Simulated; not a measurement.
# Calculations on In2Bi

### Relaxation

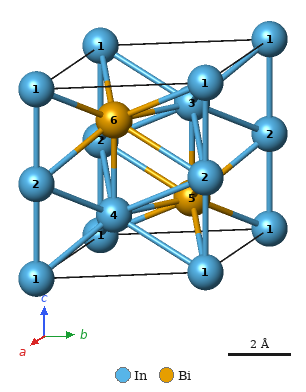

This is the input geometry for a relaxation of a crystal of In$_{2}$Bi (set up in P6_3/mmc). A ball-and-stick model of the cell of the calculation, seen slightly off an axis.

Case: biaxial strain in the a-b plane of -1.5 %; c and atoms relaxed.

Method: DFT r2SCAN, scalar-relativistic, plane waves, PAW.

Input
```yaml
crystal:
  lattice:
    - [5.5566311267, 0.0, 0.0]
    - [-2.7783155633, 4.8121837151, 0.0]
    - [0.0, 0.0, 6.4165959067]
  atoms:
    - { symbol: In, position: [0.0, 0.0, 0.0] }
    - { symbol: In, position: [0.0, 0.0, 0.5] }
    - { symbol: In, position: [0.3333333333, 0.6666666667, 0.75] }
    - { symbol: In, position: [0.6666666667, 0.3333333333, 0.25] }
    - { symbol: Bi, position: [0.3333333333, 0.6666666667, 0.25] }
    - { symbol: Bi, position: [0.6666666667, 0.3333333333, 0.75] }
basis:
  ecutwfc: 500
kpoints:
  mp_grid: { grid: [6, 6, 6] }
hamiltonian:
  xc: r2scan
scf:
  occupations: { method: gaussian, width: 0.1 }
output:
  forces: true
  stress: true
  eigenvalues: true
relax:
  adjacent_minimum: "off"
  f_tol: 0.008
  max_steps: 40
  cell: { stress_tol: 0.015, fix: [a, b, gamma] }
```

Launched with:
```bash
dft run input.yaml --threads 1 --pin off --max-ram 2560MiB --backend cpu --events-out ev --progress --plain --runs-dir out
```

> Predict the outcome.

After 3 accepted moves (4 points after the start) the energy has fallen by 0.5 meV per atom. All forces vanish by symmetry, so only the cell relaxes. The pressure goes from 0.78 to 0.30 GPa. At 1 point the geometry stayed and the basis and grid were re-selected for the new cell (energy shift of less than 0.05 meV per atom at most each time). No atom moves by more than 0.005 Å relative to the cell. The drawn cell changes as follows: a = b unchanged at 5.557 Å, c 6.417 → 6.484 Å (+1.0 %); the volume changes by +1.0 %. Near-neighbour distances that change, for instance: In3–Bi5 3.208 → 3.242 Å, In1–In2 3.208 → 3.242 Å, In1–Bi5 3.587 → 3.594 Å, In1–In3 3.587 → 3.594 Å. The space group stays P6_3/mmc (No. 194).

Step by step:

| step | E − E(0), meV/atom | pressure, GPa | volume, Å³/atom | note |
| --- | --- | --- | --- | --- |
| 0 | 0.00 | 0.78 | 28.596 |  |
| 1 | -0.40 | 0.48 | 28.780 |  |
| 2 | -0.44 | 0.34 | 28.871 |  |
| 3 | -0.44 | 0.30 | 28.895 |  |
| 4 | -0.49 | 0.30 | 28.895 | same geometry, new basis |

The end point in the same view:

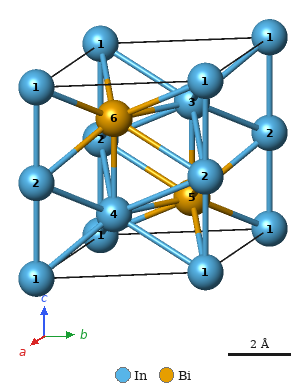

### Relaxation

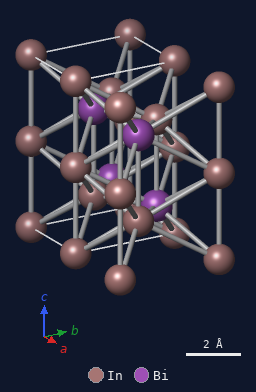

Crystalline In2Bi (set up in P6_3/mmc), before the relaxation. The picture is a ball-and-stick view of the cell of the calculation, repeated 2 × 1 × 1 with one cell outlined, seen slightly off an axis.

All numbers below come from an electronic-structure code, DFT r2SCAN, scalar-relativistic, plane waves, PAW.

Input
```yaml
crystal:
  lattice:
    - [5.4760021169, 0.0, 0.0]
    - [-2.7380010585, 4.7423569445, 0.0]
    - [0.0, 0.0, 6.54]
  atoms:
    - { symbol: In, position: [0.0, 0.0, 0.0] }
    - { symbol: In, position: [0.0, 0.0, 0.5] }
    - { symbol: In, position: [0.3333333333, 0.6666666667, 0.75] }
    - { symbol: In, position: [0.6666666667, 0.3333333333, 0.25] }
    - { symbol: Bi, position: [0.3333333333, 0.6666666667, 0.25] }
    - { symbol: Bi, position: [0.6666666667, 0.3333333333, 0.75] }
basis:
  ecutwfc: 500
kpoints:
  mp_grid: { grid: [6, 6, 6] }
hamiltonian:
  xc: r2scan
scf:
  occupations: { method: gaussian, width: 0.1 }
output:
  forces: true
  stress: true
  eigenvalues: true
  write_density: true
  write_potential: true
  elf: true
  volumetric_format: npy
relax:
  adjacent_minimum: "off"
  f_tol: 0.005
  max_steps: 80
  cell: { stress_tol: 0.05 }
```

Run as
```bash
dft run input.yaml --threads 1 --pin off --max-ram 2560MiB --backend cpu --events-out ev --progress --plain --runs-dir out
```

Where does the relaxation end?

Answer. After 5 accepted moves (7 points after the start) the energy has fallen by 4.7 meV per atom. All forces vanish by symmetry, so only the cell relaxes. The pressure goes from 1.15 to 0.00 GPa. The line search rejected the trial step at point 5 of the run, counted from 0. At 1 point the geometry stayed and the basis and grid were re-selected for the new cell (energy shift of 0.2 meV per atom at most each time). No atom moves by more than 0.005 Å relative to the cell. The drawn cell changes as follows: a = b 5.476 → 5.641 Å (+3.0 %), c 6.540 → 6.359 Å (−2.8 %); the volume changes by +3.2 %. Near-neighbour distances that change, for instance: In3–Bi6 3.162 → 3.257 Å, In3–Bi5 3.270 → 3.180 Å, In1–In2 3.270 → 3.180 Å, In1–In3 3.559 → 3.624 Å. The space group stays P6_3/mmc (No. 194). Cost: 3.7 min on 1 thread of Arm Neoverse V2, on a shared host, peak memory 0.98 GiB.

The end point in the same view:

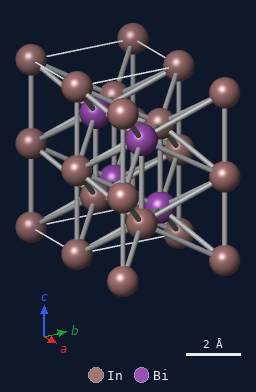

### A change

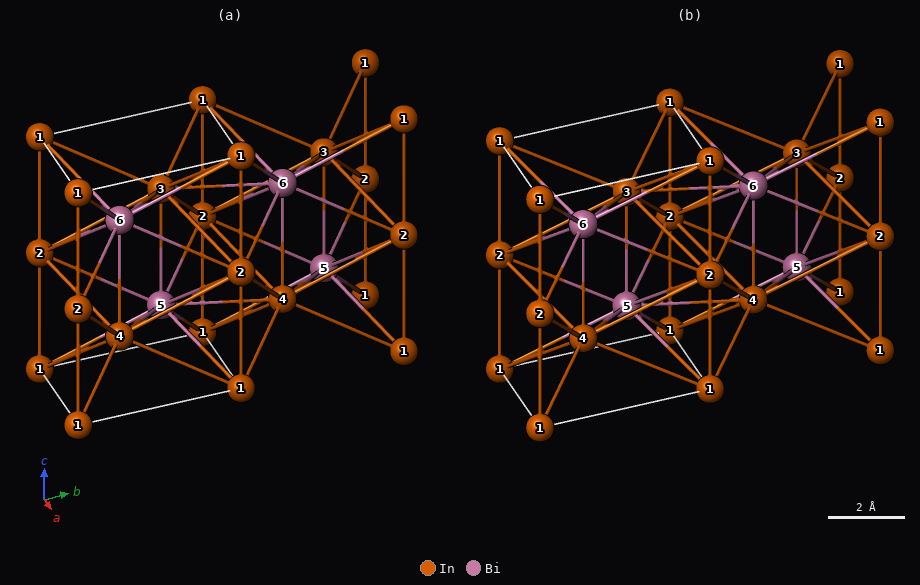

Left: a crystal of In$_{2}$Bi (set up in P6_3/mmc). Right: the same structure after one change, at the same scale. A ball-and-stick model of the cell of the calculation, repeated 1 × 2 × 1 with one cell outlined, seen slightly off an axis.

Level of theory: DFT r2SCAN, scalar-relativistic, plane waves, PAW. Set-up: plane-wave cutoff 500 eV; k-point mesh 6 × 6 × 6; occupations gaussian; smearing width 0.1 eV; no spin polarisation.

**What distinguishes the right structure from the left one?**

Biaxial strain in the a–b plane, +4.5 %, is applied. The c axis and the atoms are relaxed.

**What does the change do?**

Energy change: +23.9 meV per atom. The pressure goes from 0.0 to −2.0 GPa. The principal stresses (compression positive) are 0.0 GPa along c and −3.0 GPa across it. Cell: a = b 5.641 → 5.895 Å (+4.5 %), c 6.359 → 6.246 Å (−1.8 %). Volume +7.3 %. No atom moves by more than 0.005 Å relative to the cell. Among the bonded contacts that change: Bi–In 3.257 → 3.404 Å, In–In 3.624 → 3.745 Å, Bi–In 3.624 → 3.745 Å, Bi–In 3.180 → 3.123 Å. The space group stays P6_3/mmc (No. 194).

### Series

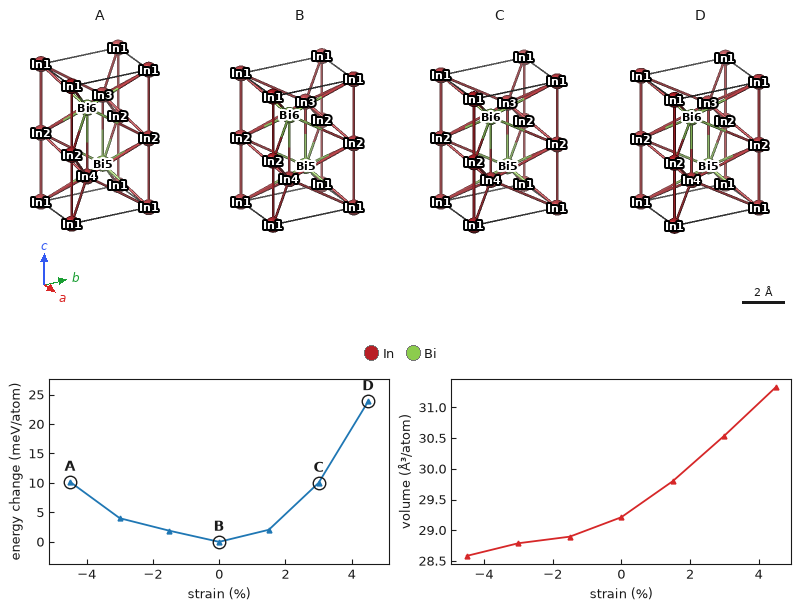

Members of a series of calculations on solid In$_{2}$Bi (set up in P6_3/mmc), marked on the first curve. A ball-and-stick model of the cell of the calculation, seen slightly off an axis.

These are results of DFT r2SCAN, scalar-relativistic, plane waves, PAW, not measurements. (plane-wave cutoff 500 eV; k-point mesh 6 × 6 × 6; occupations gaussian; smearing width 0.1 eV; no spin polarisation)

### Describe the series.

Biaxial strain in the a–b plane, c and atoms relaxed. A (strain −4.5 %): energy change 10.2 meV/atom, volume 28.58 Å³ per atom. B (strain 0.0 %): energy change 0.0 meV/atom, volume 29.21 Å³ per atom. C (strain 3.0 %): energy change 10.0 meV/atom, volume 30.54 Å³ per atom. D (strain 4.5 %): energy change 23.9 meV/atom, volume 31.33 Å³ per atom. The rest compares A with D. The volume changes by +9.6 %, with a = b 5.387 → 5.895 Å (+9.4 %), c 6.823 → 6.246 Å (−8.5 %). Among the bonded contacts that change: Bi–In 3.110 → 3.404 Å, Bi–In 3.411 → 3.123 Å, In–In 3.411 → 3.123 Å.
